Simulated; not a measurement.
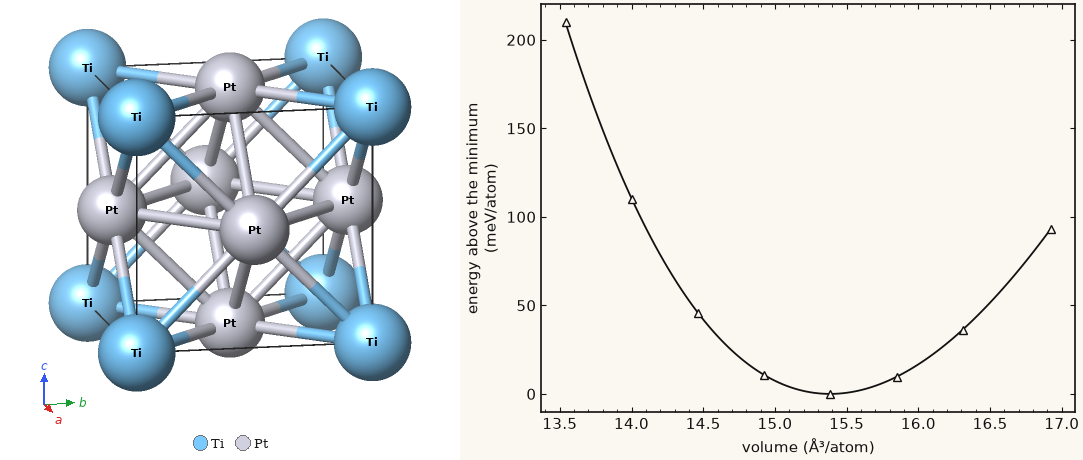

The figure shows the energy above the minimum against volume for TiPt₃, space group Pm-3m (No. 221). The conventional cell is drawn beside the plot.

The given structure:
```yaml
crystal:
  lattice:
    - [3.94818, 0.00000, 0.00000]
    - [0.00000, 3.94818, 0.00000]
    - [0.00000, 0.00000, 3.94818]
  atoms:
    - { symbol: Ti, position: [0.00000, 0.00000, 0.00000] }
    - { symbol: Pt, position: [0.00000, 0.50000, 0.50000] }
    - { symbol: Pt, position: [0.50000, 0.00000, 0.50000] }
    - { symbol: Pt, position: [0.50000, 0.50000, 0.00000] }
```

Calculation: third-order Birch-Murnaghan fit to density functional energies at scaled volumes of the given relaxed cell, shape and atoms relaxed at each volume (as far as symmetry leaves them free); energies count from the fitted minimum; plane waves with PAW datasets, Γ-centred k mesh. Level: PBE, no spin polarisation.

wave cutoff 420 eV; k mesh 10×10×10; occupations Gaussian; smearing width 0.1 eV.

From this curve and the settings, what does the calculation give for the pressure at the same points?

The pressure falls from 41.42 GPa at volume 13.540 Å³/atom to −17.63 GPa at 16.925 Å³/atom, and changes sign near 15.38 Å³/atom.

```csv
volume (Å³/atom),pressure (GPa)
13.540,41.42
14.001,28.10
14.463,16.98
14.925,7.71
15.386,-0.04
15.848,-6.49
16.309,-11.86
16.925,-17.63
```

Wall-clock times with 4 atoms in the input, where recorded: PBE single point (7 runs), 5.7 to 9.4 s each on one thread of Arm Neoverse V1; PBE cell relaxation, 7.4 s on one thread of Intel Xeon 6975P-C (Granite Rapids). The times give a sense of scale, and aren't a controlled comparison. The hosts were shared with other jobs. The program was a development build.
